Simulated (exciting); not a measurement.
System: rocksalt AgBr, space group Fm-3m (No. 225), 2 atoms in the primitive cell.

```cif
data_structure
_symmetry_space_group_name_H-M 'P 1'
_symmetry_Int_Tables_number 1
_cell_length_a 4.0590
_cell_length_b 4.0590
_cell_length_c 4.0590
_cell_angle_alpha 60.000
_cell_angle_beta 60.000
_cell_angle_gamma 60.000
_cell_volume 47.29
loop_
_atom_site_label
_atom_site_type_symbol
_atom_site_fract_x
_atom_site_fract_y
_atom_site_fract_z
_atom_site_occupancy
Ag1 Ag 0.00000 0.00000 0.00000 1
Br1 Br 0.50000 0.50000 0.50000 1
```

Level of theory: PBE, all-electron LAPW+lo, shipped species files, valence relativity iora*, no spin polarisation, no spin-orbit coupling, 8×8×8 k mesh, Fermi-Dirac smearing of 0.05 eV; code exciting.

What does the calculation give for the electronic structure? The path is Γ–X–W–K–Γ–L–U–W–L–K|U–X.

The material is gapped. The gap along this path is 0.68 eV and indirect, from the valence-band top at L to the conduction-band bottom at Γ; the smallest direct gap is 2.61 eV, at Γ. Two bands meet at the valence-band top at L: it is doubly degenerate (spin aside). The top valence band spans 2.3 eV and the lowest conduction band 4.3 eV. The direct gaps are 3.90 eV at X, 5.32 eV at W and 4.18 eV at U.

Spin-orbit coupling is left out, which matters for Br. LDA, GGA and most meta-GGA functionals understate gaps.

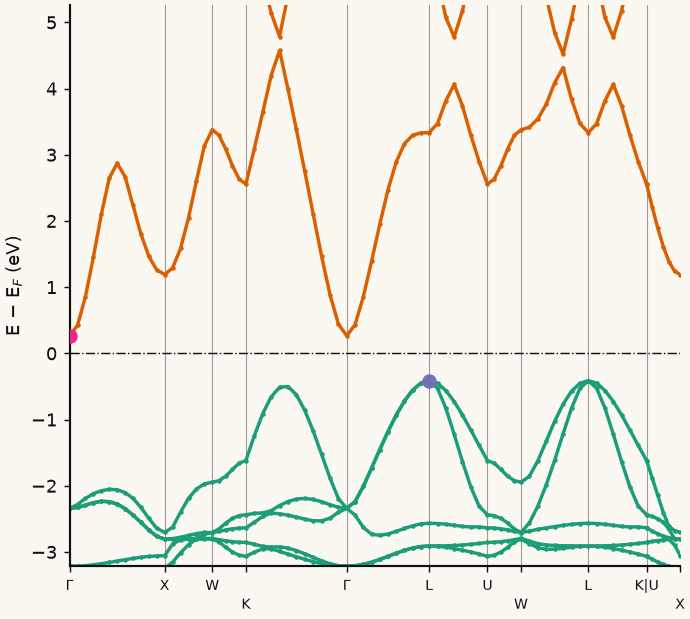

Band structure. Energies are counted from the Fermi level.

Run time: the PBE band structure behind this (2 atoms in its input) took 3.4 min on one thread of Arm Neoverse V1. The command was `OMP_NUM_THREADS=1 exciting_smp`. The host was shared with other jobs.
